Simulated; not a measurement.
## Single-point calculation of WS2

- system: WS2 (slab, 9 atoms in the cell)
- method: DFT PBE+D3(BJ), scalar-relativistic, plane waves, PAW, no spin polarisation

The structure derives from an entry of the Crystallography Open Database.

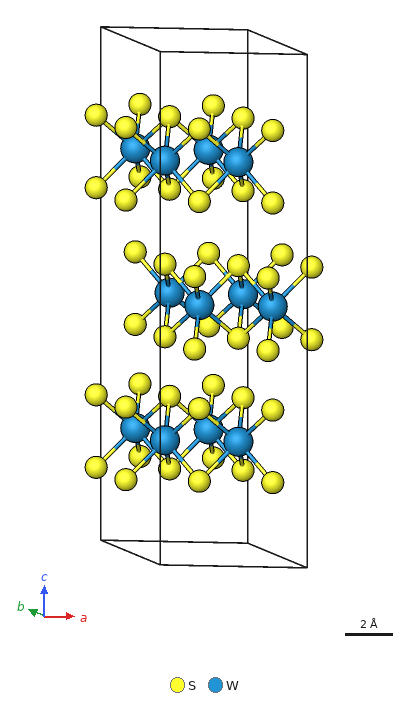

The structure as given in the input (ball-and-stick view of the 2 × 2 repeat of the cell, with the vacuum cut short, seen slightly off an axis; bonded neighbours outside the cell are drawn too). Near neighbours in the crystal (not all of them lie inside the picture): S has 3 W at 2.41 Å; W has 6 S at 2.41 Å.

**Summary**

- outcome: converged
- electrons treated: 78
- free energy: −36577.6647 eV
- vacuum level above the Fermi level, top face: 4.52 eV
- vacuum level above the Fermi level, bottom face: 4.52 eV
- Fermi energy: 5.752 eV
- gap on the k-point mesh: 1.23 eV
- vacuum level above the Fermi level (upper face): 4.52 eV
- largest force (length of the vector): 0.050 eV/Å
- hardware: 1 thread of Arm Neoverse V1, 24 GiB of memory available, shared host
- wall time: 24 s
- peak memory: 0.46 GiB

**Notes**

Spin–orbit coupling is left out, which matters for W.

**Input**
```yaml
crystal:
  lattice:
    - [3.1537893005, 0.0, 0.0]
    - [-1.5768946503, 2.7312616524, 0.0]
    - [0.0, 0.0, 30.2931115581]
  atoms:
    - { symbol: S, position: [0.6666666667, 0.3333333333, 0.2475810379] }
    - { symbol: W, position: [0.3333333333, 0.6666666667, 0.2995700789] }
    - { symbol: S, position: [0.6666666667, 0.3333333333, 0.3515591199] }
    - { symbol: S, position: [0.3333333333, 0.6666666667, 0.448010959] }
    - { symbol: W, position: [0.6666666667, 0.3333333333, 0.5] }
    - { symbol: S, position: [0.3333333333, 0.6666666667, 0.551989041] }
    - { symbol: S, position: [0.6666666667, 0.3333333333, 0.6484408801] }
    - { symbol: W, position: [0.3333333333, 0.6666666667, 0.7004299211] }
    - { symbol: S, position: [0.6666666667, 0.3333333333, 0.7524189621] }
basis:
  ecutwfc: 420
kpoints:
  mp_grid: { grid: [9, 9, 1] }
hamiltonian:
  xc: pbe
  dispersion: d3bj
scf:
  occupations: { method: gaussian, width: 0.05 }
output:
  forces: true
  stress: true
  eigenvalues: true
  write_density: true
  write_potential: true
  elf: true
  volumetric_format: npy
efield:
  axis: 3
  dipole_correction: true
```

Launched with:
```bash
dft run input.yaml --threads 1 --pin off --max-ram 2560MiB --backend cpu --events-out ev --progress --plain --runs-dir out
```

**Log**
```
Engine: dft, aarch64-unknown-linux-gnu
Pseudopotentials: kind: paw
Pseudopotential: S, paw, valence charge 6, recommended cutoff 420 eV (normal), S.paw
Pseudopotential: W, paw, valence charge 14, recommended cutoff 420 eV (normal), W.paw
Functional definition: PBE
  parameter kappa = 0.804
  parameter beta = 0.06672455060314922
  exchange = pbe_x(kappa = kappa, mu = beta*pi^2/3)
  correlation = pbe_c(beta = beta)
Crystal: 9 atoms, lattice volume = 260.940 Å³
Basis set: ecut = 420 eV, 5069 PW (Γ), exchange–correlation on 48×48×432 points (8 copies of the dense FFT grid, shifted against one another)
Bands: 48, of which v1, the nominal top of the filled ones, is band 39 counted from 1 (38 counted from 0)
Symmetry: 6 space group operations
k-points: 12 of 81 (time reversal used)
Non-local potential: S, projectors of the file, l = 0: 2, l = 1: 2, l = 2: 2
Non-local potential: W, projectors of the file, l = 0: 3, l = 1: 2, l = 2: 2, l = 3: 1
PAW form: soft (Blöchl's): semilocal exchange-correlation on the pseudo side does not see the compensation charge
PAW one-centre angular grid: S, 110 points (default); XC on 64 Gauss nodes
PAW one-centre angular grid: W, 590 points (default); XC on 64 Gauss nodes
Initial density: superposition of atomic densities (neutral atoms: chi_scale 0, normalization atom), corrected by the library's trained network
Initial wavefunctions: pseudopotential atomic-orbital guess
Functional: x = pbe(κ = 0.804, μ = 0.2195149727645171), c = pbe(β = 0.06672455060314922)
SCF iter   1: F=—  HF=-36577.653616 eV  |F-HF|=—  |Δ(HF+E_count)|=         —  Δρ=4.27e-3  dr2=6.57e-2  ethr=1.77e-3  p=0.000 e·Å  D=2.74e-14 V/Å  ΔV_dip=-0.00 eV  dr2_dipole=2.40e-8  V_vac-E_F(+/−)=4.58/4.58 eV  ⟨swp⟩=8.2  Hψ=2809  notcnv=0
efield: sawtooth ramp at fractional position 0.9500 (placed from the atoms, in the widest stretch of the axis that holds none; the zero of the levels goes with the place), width 0.1000; the density the first Hamiltonian is built on has a dipole p = 0.000 e·Å; the dipole correction subtracts the counter field D = 2.74e-14 V/Å, which shifts the + side's vacuum level by -0.00 eV against the − side's; the planar-averaged density in the ramp window peaks in size at 4.4e-5 e/Å³
preconditioner: auto → Resta (q_TF=auto, 2.231 Å⁻¹)  ε∞=5.0  [insulator: Δε(μ)=1.196 eV  Ē_g=8.430 eV  σ=0.050 eV  W_gap=1.00  n_scr=20 (ndim 8)  ℏωp=16.9 eV  f_vac=0.392  D(μ)=0.00/eV (n_scr^D=0)  ε∞_Penn≈5.0  vacuum switching on, ρ_ref=5.2e-3 e/Å³]
SCF iter   2: F=—  HF=-36577.657977 eV  |F-HF|=—  |Δ(HF+E_count)|=   4.36e-3  Δρ=2.32e-3  dr2=1.09e-2  ethr=8.42e-5  p=-0.000 e·Å  D=-1.48e-5 V/Å  ΔV_dip=0.00 eV  dr2_dipole=1.58e-8  V_vac-E_F(+/−)=4.65/4.65 eV  ⟨swp⟩=2.4  Hψ=1011  notcnv=0  defer=27
SCF iter   3: F=—  HF=-36577.662032 eV  |F-HF|=—  |Δ(HF+E_count)|=   4.06e-3  Δρ=1.32e-3  dr2=2.17e-3  ethr=1.40e-5  p=-0.000 e·Å  D=-2.88e-6 V/Å  ΔV_dip=0.00 eV  dr2_dipole=2.21e-11  V_vac-E_F(+/−)=4.58/4.58 eV  ⟨swp⟩=2.0  Hψ=791  notcnv=0  defer=27
SCF iter   4: F=—  HF=-36577.664262 eV  |F-HF|=—  |Δ(HF+E_count)|=   2.23e-3  Δρ=6.08e-4  dr2=7.50e-4  ethr=2.78e-6  p=-0.000 e·Å  D=-3.53e-6 V/Å  ΔV_dip=0.00 eV  dr2_dipole=2.33e-9  V_vac-E_F(+/−)=4.56/4.56 eV  ⟨swp⟩=2.1  Hψ=844  notcnv=0  defer=27
SCF iter   5: F=—  HF=-36577.664654 eV  |F-HF|=—  |Δ(HF+E_count)|=   3.93e-4  Δρ=1.36e-4  dr2=5.02e-5  ethr=9.61e-7  p=0.000 e·Å  D=1.92e-6 V/Å  ΔV_dip=-0.00 eV  dr2_dipole=2.12e-10  V_vac-E_F(+/−)=4.54/4.54 eV  ⟨swp⟩=2.0  Hψ=777  notcnv=0  defer=27
SCF iter   6: F=—  HF=-36577.664677 eV  |F-HF|=—  |Δ(HF+E_count)|=   2.30e-5  Δρ=2.76e-5  dr2=7.26e-6  ethr=6.44e-8  p=-0.000 e·Å  D=-3.45e-7 V/Å  ΔV_dip=0.00 eV  dr2_dipole=1.39e-10  V_vac-E_F(+/−)=4.53/4.53 eV  ⟨swp⟩=2.7  Hψ=1155  notcnv=0  defer=27
SCF iter   7: F=—  HF=-36577.664676 eV  |F-HF|=—  |Δ(HF+E_count)|=   1.24e-6  Δρ=9.36e-6  dr2=6.31e-7  ethr=9.31e-9  p=0.000 e·Å  D=2.33e-6 V/Å  ΔV_dip=-0.00 eV  dr2_dipole=6.85e-10  V_vac-E_F(+/−)=4.52/4.52 eV  ⟨swp⟩=2.1  Hψ=832  notcnv=0  defer=27
SCF iter   8: F=—  HF=-36577.664676 eV  |F-HF|=—  |Δ(HF+E_count)|=   3.22e-8  Δρ=7.47e-6  dr2=4.83e-7  ethr=1.28e-10  p=-0.000 e·Å  D=-4.43e-6 V/Å  ΔV_dip=0.00 eV  dr2_dipole=3.15e-9  V_vac-E_F(+/−)=4.52/4.52 eV  ⟨swp⟩=18.9  Hψ=5566  notcnv=0
SCF iter   9: F=-36577.664676 eV  HF=-36577.664676 eV  |F-HF|=1.31e-10  |Δ(HF+E_count)|=   6.69e-8  Δρ=1.28e-6  dr2=7.03e-9  ethr=1.28e-10  p=0.000 e·Å  D=6.67e-7 V/Å  ΔV_dip=-0.00 eV  dr2_dipole=6.68e-11  V_vac-E_F(+/−)=4.52/4.52 eV  ⟨swp⟩=9.7  Hψ=4658  notcnv=0
SCF 1 converged in 9 iterations: F = -36577.664676 eV  dr2 = 7.03e-9
  greatest PAW one-centre occupation: 1.000 electrons in one spin orbital (limit 2), on the W atom at site 7 (counted from 0), in its partial waves of l = 0
```

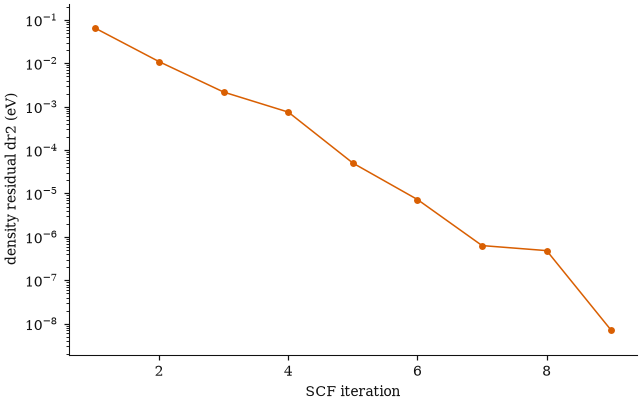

Convergence of the self-consistent field: density residual dr2 against the SCF iteration. The residual falls at every step.

```
SCF converged after 9 iterations
Free energy (F): -36577.664676 eV
Harris-Foulkes:  -36577.664676 eV  (|F-HF|=1.31e-10)
Internal energy: -36577.664676 eV  (E = F + TS)
E sigma→0 (E₀):  -36577.664676 eV
Fermi energy:    5.751804 eV
Dipole field:    D = -0.000009 V/Å  (p = -0.000013 e·Å, saw-weighted, corrected)
Work function:   Φ+ = 4.5189 eV   Φ− = 4.5186 eV
Levels:          The Fermi level and band energies are counted from a zero that moves with the ramp; work functions are not
--- Per-component energies (eV) ---
  E_band       = -1066.842918
  E_kinetic    = 2001.346340
  E_local      = -61193.055549  (includes V_loc(G=0)·N_el)
  E_nonlocal   = 172.132692
  E_hartree    = 29802.323699
  E_xc         = -1387.514319
  E_vxc        = -1246.515906  (∫ρ·V_xc dr)
  E_paw        = -29289.488214  (= ΣΔE_a)
  E_vpaw       = -405.382291  (= ΣTr[D̂ρ^β])
  E_aug_tail   = -0.000184  (compensation charges beyond the density's cutoff)
  E_efield     = 0.000000  (sawtooth field / dipole correction)
  E_vefield    = 0.000000  (∫n·V_field dr)
  E_ewald      = 23320.121778
  E_disp       = -3.530919  (pairwise vdW)
  E_smearing   = -0.000000  (= −TS)
  E_closure    = -0.000000  (closes the sum)
  Σ components = -36577.664676   (vs F -36577.664676, Δ=0.00e0)
--- Forces (eV/Å), atoms counted from 1 ---
  atom   1  S      0.00000000     0.00000000    -0.04990638
  atom   2  W     -0.00000000    -0.00000000     0.03046666
  atom   3  S      0.00000000    -0.00000000     0.01465555
  atom   4  S     -0.00000000    -0.00000000     0.00152807
  atom   5  W      0.00000000     0.00000000     0.00001093
  atom   6  S     -0.00000000     0.00000000    -0.00153122
  atom   7  S      0.00000000    -0.00000000    -0.01465340
  atom   8  W     -0.00000000    -0.00000000    -0.03046996
  atom   9  S      0.00000000     0.00000000     0.04990515
  max |Σ_I F_I| component: 5.40e-6 eV/Å
--- Stress (GPa, compression-positive) ---
        0.168421       0.000000       0.000000
        0.000000       0.168421       0.000000
        0.000000       0.000000       0.141831
  P = ⅓ Tr σ = 0.1596 GPa (1.596 kbar)
--- Band table (eV; the first three rows and the last of 12) ---
  k-point 0: bands = ["-69.3359", "-69.3326", "-69.3325", "-33.6371", "-33.6335", "-33.6335", "-33.4543", "-33.4543", "-33.4501", "-33.4501", "-33.4501", "-33.4501", "-10.4104", "-10.3020", "-10.2050", "-8.8504", "-8.6477", "-8.4805", "-2.3458", "-1.9309", "-1.4937", "1.5796", "1.7448", "1.7448", "1.7584", "1.7584", "1.7616", "1.7616", "2.3393", "2.9806", "2.9806", "3.0119", "3.0119", "3.0304", "3.0304", "3.2363", "4.1643", "4.7710", "5.1380", "7.4987", "7.4987", "7.5045", "7.5045", "7.5286", "7.5286", "7.5873", "7.5873", "7.6682"]
  k-point 1: bands = ["-69.3337", "-69.3303", "-69.3303", "-33.6291", "-33.6256", "-33.6255", "-33.4983", "-33.4941", "-33.4941", "-33.4645", "-33.4603", "-33.4603", "-10.2022", "-10.0943", "-9.9969", "-8.7615", "-8.5685", "-8.4114", "-2.1007", "-1.6913", "-1.2508", "1.2206", "1.2338", "1.2517", "1.2600", "1.8142", "1.9432", "1.9612", "1.9686", "2.1941", "2.6629", "2.6978", "2.7193", "3.0322", "3.1678", "3.5630", "4.1407", "4.5631", "4.7686", "7.1877", "7.2549", "7.3517", "7.3714", "7.3797", "7.4730", "7.4847", "7.4943", "7.5661"]
  k-point 2: bands = ["-69.3280", "-69.3246", "-69.3246", "-33.6088", "-33.6081", "-33.6053", "-33.6053", "-33.6039", "-33.6038", "-33.4902", "-33.4860", "-33.4860", "-9.6313", "-9.5270", "-9.4313", "-8.5184", "-8.3540", "-8.2260", "-1.5134", "-1.1471", "-0.7381", "0.1781", "0.2284", "0.3089", "0.5911", "0.9524", "1.1401", "2.0264", "2.0659", "2.0946", "2.4458", "2.4798", "2.4985", "2.7448", "2.9676", "3.3128", "3.7938", "3.8735", "3.8833", "6.6421", "6.9097", "7.0908", "7.1973", "7.2509", "7.2931", "7.5575", "7.8093", "7.9842"]
  k-point 11: bands = ["-69.3144", "-69.3110", "-69.3110", "-33.7276", "-33.7233", "-33.7233", "-33.6919", "-33.6877", "-33.6877", "-33.5600", "-33.5565", "-33.5565", "-7.7684", "-7.7515", "-7.7514", "-7.7056", "-7.6793", "-7.6792", "-1.3647", "-1.2866", "-1.2204", "-0.9224", "-0.8859", "-0.8711", "-0.0930", "0.0264", "0.1186", "0.4958", "0.5159", "0.6762", "1.1331", "1.2619", "1.3905", "2.1164", "2.2084", "2.2420", "4.4772", "4.5667", "4.6507", "6.5136", "6.5203", "6.5204", "7.3506", "7.8158", "8.3156", "8.5584", "8.5892", "8.6482"]
```

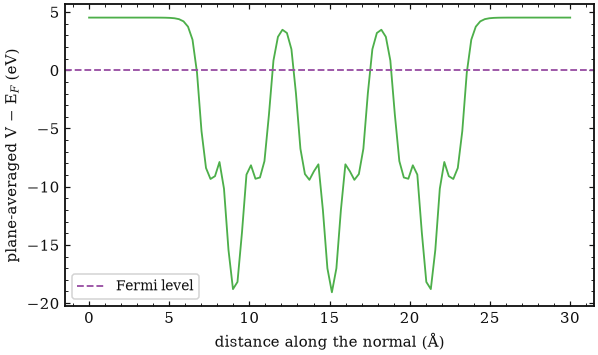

Plane average of the electrostatic potential energy of an electron across the cell, from the Fermi level. The vacuum level lies 4.52 eV above the Fermi level.

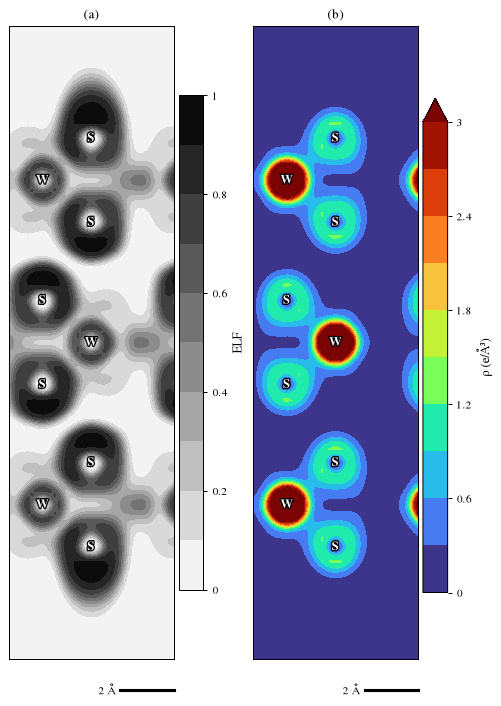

(a) electron localisation function; (b) valence electron density on the (110) plane of the calculation cell, a cut from vacuum to vacuum. The section cuts through S and W sites. W–S (2.41 Å): ρ is about 0.63 e/Å³ halfway; the ELF is about 0.50 at the midpoint. The density dies away to nearly zero in the vacuum. The strong features right at W lie inside the PAW spheres (semicore, d or f shells) and say nothing about bonding. The fields are those of the smooth PAW valence density.

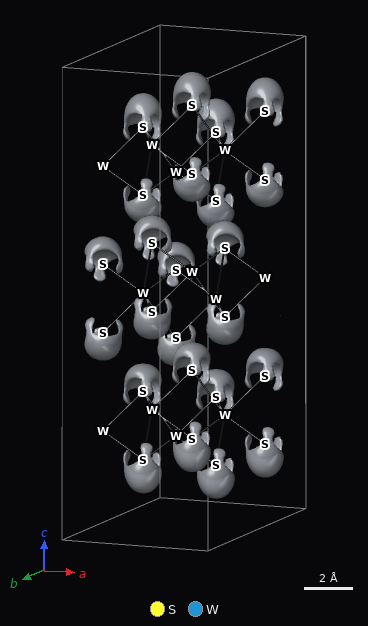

Isosurface of the ELF at 0.85 (grey), seen at an oblique angle. Only the valence region is drawn (cores and ρ < 0.01 e/Å³ removed). Sticks mark near contacts. Counts are for one cell; the picture repeats the cell along the surface. Profiles from the grid: W–S (2.41 Å): the ELF is about 0.50 at the midpoint.

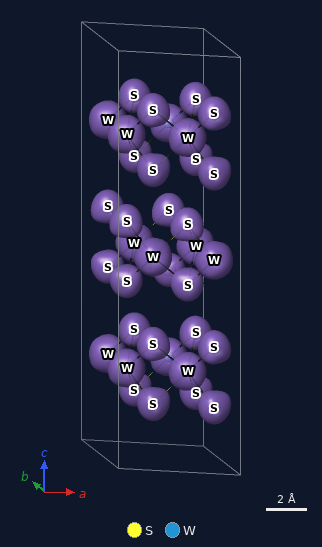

Isosurface of the valence charge density (pseudo) at 0.8 e/Å³ (purple), seen slightly off an axis. Sticks mark near contacts. At this value the density breaks into separate islands; it holds about 55 % of the electrons treated as valence (semicore included). It is pinched off along the W–S (2.41 Å) contacts. On the grid the lowest density along these lines, outside the cores, is 0.63 e/Å³ (W–S, 2.41 Å).
